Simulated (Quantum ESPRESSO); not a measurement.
## Energy of GaP along an even scaling of the cell

System: GaP (P6₃mc, 4 atoms in the cell).
Method: Kohn-Sham DFT of a periodic cell, r2SCAN, SG15 PBE 1.2, no spin polarisation (Quantum ESPRESSO 7.5).

The 7 runs differ only in the geometry, by an even scaling of the cell at fixed fractional positions. The structure derives from a Materials Project entry.

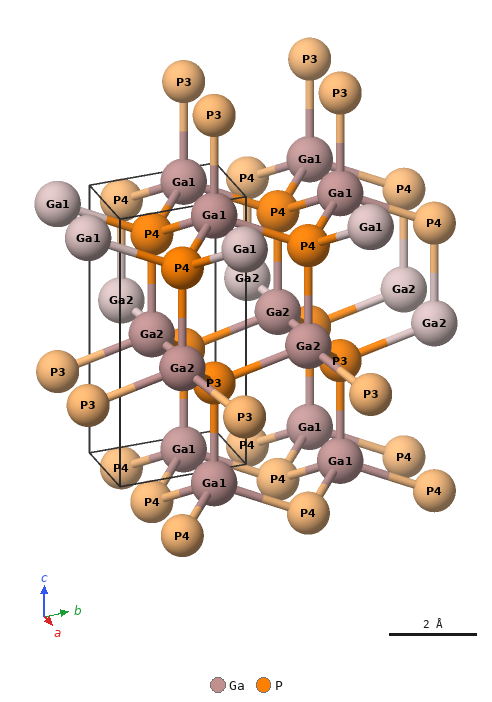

Figure 1. The structure of run 4 (ball-and-stick view of the cell of the calculation, repeated 2 × 2 × 1, seen slightly off an axis; neighbours outside the cell are drawn fainter; atoms are numbered from 1 in the order of the input). An atom can appear more than once, as a periodic image.

## Input of run 4
```
&CONTROL
  calculation = 'scf'
  prefix = 'pwscf'
  outdir = './tmp'
  pseudo_dir = './pseudo'
  tstress = .true.
  disk_io = 'nowf'
/
&SYSTEM
  ibrav = 0
  nat = 4
  ntyp = 2
  ecutwfc = 88
  nbnd = 26
  input_dft = 'r2scan'
  occupations = 'smearing'
  smearing = 'fd'
  degauss = 0.00367493
  nosym = .true.
  nr1 = 48
  nr2 = 48
  nr3 = 96
/
&ELECTRONS
  conv_thr = 1d-08
  electron_maxstep = 120
  mixing_beta = 0.5
/
ATOMIC_SPECIES
Ga    69.7230 Ga_ONCV_PBE-1.2.upf
P     30.9738 P_ONCV_PBE-1.2.upf
CELL_PARAMETERS angstrom
   3.8417188846    0.0000000000    0.0000000000
  -1.9208594423    3.3270261483    0.0000000000
   0.0000000000    0.0000000000    6.3329327300
ATOMIC_POSITIONS crystal
Ga     0.3333333333    0.6666666667    0.0000544900
Ga     0.6666666667    0.3333333333    0.5000544900
P      0.3333333333    0.6666666667    0.3739455100
P      0.6666666667    0.3333333333    0.8739455100
K_POINTS automatic
4 4 2 0 0 0
```

Command:
```bash
OMP_NUM_THREADS=1 mpirun -n 4 pw.x -nk 2 -in pw.in > pw.out
```

Lattice vectors (Å) and fractional positions of run 4:
```
   3.841719    0.000000    0.000000
  -1.920859    3.327026    0.000000
   0.000000    0.000000    6.332933
Ga  0.333333  0.666667  0.000054
Ga  0.666667  0.333333  0.500054
P   0.333333  0.666667  0.373946
P   0.666667  0.333333  0.873946
```

Run 5 differs from it as follows:
```diff
-   3.8417188846    0.0000000000    0.0000000000
-  -1.9208594423    3.3270261483    0.0000000000
-   0.0000000000    0.0000000000    6.3329327300
+   3.8671614730    0.0000000000    0.0000000000
+  -1.9335807365    3.3490600762    0.0000000000
+   0.0000000000    0.0000000000    6.3748739041
```

## Results, with one run withheld

| run | volume per atom (Å³) | free energy per atom, from the lowest run given (meV) | pressure (GPa) | gap on the mesh (eV) |
| --- | --- | --- | --- | --- |
| 1 | 19.022 | 14.69 | 5.13 | 1.65 |
| 2 | 19.427 | 4.62 | 2.86 | 1.66 |
| 3 | 19.831 | 0.00 | 0.81 | 1.60 |
| 4 | 20.236 | 0.31 | −1.05 | 1.54 |
| 5 | 20.641 | ? | ? | ? |
| 6 | 21.046 | 13.88 | −4.23 | 1.43 |
| 7 | 21.450 | 26.28 | −5.58 | 1.38 |

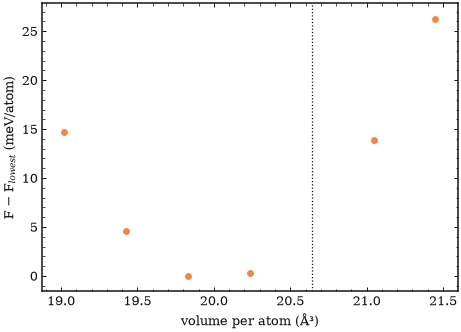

Figure 2. Free energy per atom of the runs given; the dotted line marks run 5.

What should run 5 give?

A cubic polynomial in V^(−2/3) (the Birch–Murnaghan form), fitted to the 6 runs given, misses them by at most 0.01 meV per atom. With x = V^(−2/3) − 0.13510 Å⁻², it reads F = −0.18855 − 840.06 x + 7.0354e+05 x² + 35837 x³ (meV per atom). At run 5 it gives 5.08 meV per atom, and the run itself gives 5.09. The slope of the fit gives a pressure −dF/dV of −2.71 GPa there, and the run prints −2.72 GPa. The fit has its minimum at 20.005 Å³ per atom, where V d²F/dV² gives 92.2 GPa. Cell shape and fractional positions are held, so this is the stiffness under even scaling; the relaxed bulk modulus wasn't computed. The gap on the mesh lies between 1.38 eV (run 7) and 1.66 eV (run 2); run 5 has 1.49 eV. These are gaps of this functional on this mesh, which can miss the band edges; they aren't the measured gap.

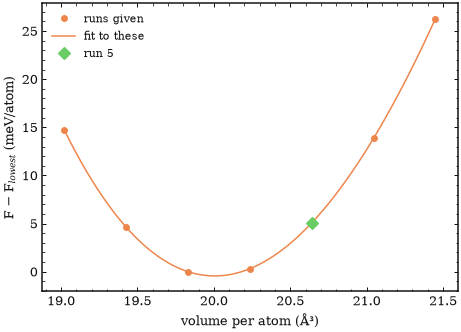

Figure 3. The fit and the withheld run.

## Some lines of the output (run 5)
```
[...]
     total energy              =    -286.70806905 Ry
     total energy              =    -286.72782598 Ry
     total energy              =    -286.72946222 Ry
     total energy              =    -286.72959982 Ry
     total energy              =    -286.72961800 Ry
     total energy              =    -286.72962197 Ry
     total energy              =    -286.72962224 Ry
     total energy              =    -286.72962227 Ry
     total energy              =    -286.72962229 Ry
     the Fermi energy is     8.0785 ev
!    total energy              =    -286.72962229 Ry
     The total energy is F=E-TS. E is the sum of the following terms:
     Computing stress (Cartesian axis) and pressure
          total   stress  (Ry/bohr**3)                   (kbar)     P=      -27.21
```

Notes: Further notes kept with the run: potentials made for another functional. Notes on the run: negative rho. Points of doubt noted for this run: coarse mesh; potentials made for another functional.

Run times: 7 timed runs behind this (r2SCAN single point; inputs of 4 atoms) took 90 to 96 s of wall time each (median 91 s), on 4 MPI ranks of Arm Neoverse V1. The hosts were shared with other jobs.
